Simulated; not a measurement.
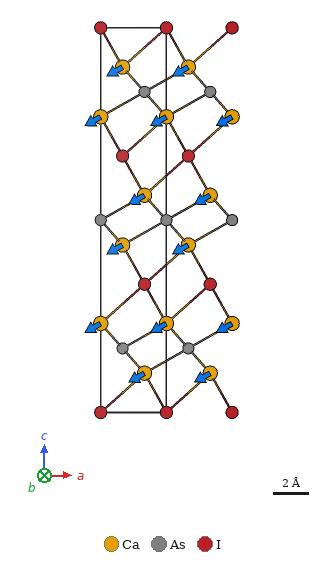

Energy scan for crystalline Ca$_{2}$AsI (R-3m), in which the whole Ca sublattice is shifted rigidly, towards the nearest copy of atom 3 (As) at 2.919 Å, all else fixed. The picture shows the reference cell. The blue arrows give the direction of positive displacement. A ball-and-stick model of the conventional cell (3 times the calculation's cell), repeated 2 × 2 × 1 with one cell outlined, seen along the b axis. Lengths and directions refer to the drawn axes.

Method: DFT r2SCAN, scalar-relativistic, plane waves, PAW. (plane-wave cutoff 500 eV; k-point mesh 6 × 6 × 6; occupations gaussian; smearing width 0.05 eV; no spin polarisation). Energies (free energies at the smearing named) are counted from the cell as listed in its source, which wasn't relaxed.

Input
```yaml
crystal:
  lattice:
    - [2.1984991988, 1.2693041043, 7.43]
    - [-2.1984991988, 1.2693041043, 7.43]
    - [0.0, -2.5386082085, 7.43]
  atoms:
    - { symbol: Ca, position: [0.2313, 0.2313, 0.2313] }
    - { symbol: Ca, position: [0.7687, 0.7687, 0.7687] }
    - { symbol: As, position: [0.5, 0.5, 0.5] }
    - { symbol: I, position: [0.0, 0.0, 0.0] }
basis:
  ecutwfc: 500
kpoints:
  mp_grid: { grid: [6, 6, 6] }
hamiltonian:
  xc: r2scan
scf:
  occupations: { method: gaussian, width: 0.05 }
output:
  forces: true
  stress: true
  eigenvalues: true
```

Command:
```bash
dft run input.yaml --threads 1 --pin off --max-ram 2560MiB --backend cpu --events-out ev --progress --plain --runs-dir out
```

> Give the energy at each point (the displacement: −0.1000, −0.0750, −0.0500, −0.0250, 0.0000, 0.0250, 0.0500, 0.0625, 0.0750, 0.0875, 0.1000 Å).

| displacement (Å) | energy change (meV/cell) |
| --- | --- |
| −0.1000 | 27.8 |
| −0.0750 | 15.5 |
| −0.0500 | 6.9 |
| −0.0250 | 1.7 |
| 0.0000 | 0.0 |
| 0.0250 | 1.7 |
| 0.0500 | 6.9 |
| 0.0625 | 10.8 |
| 0.0750 | 15.5 |
| 0.0875 | 21.2 |
| 0.1000 | 27.8 |

Points that are alike by symmetry were computed once.

The lowest computed point lies at the displacement 0.00 Å (0.0 meV/cell). A fit over the points gives a curvature at zero of about 5.5 eV/Å² per cell. The well is symmetric. At the highest point the shortest interatomic distance is 2.82 Å, against 2.92 Å in the reference. The distortion takes the space group from R-3m to Cm.

Time and hardware: 7 of the runs behind this (r2SCAN single point; inputs of 4 atoms) took 16 to 82 s of wall time each (median 55 s), on one thread of Arm Neoverse V1 or Arm Neoverse V2. The hosts were shared, so the times are rough. The program was a development build.
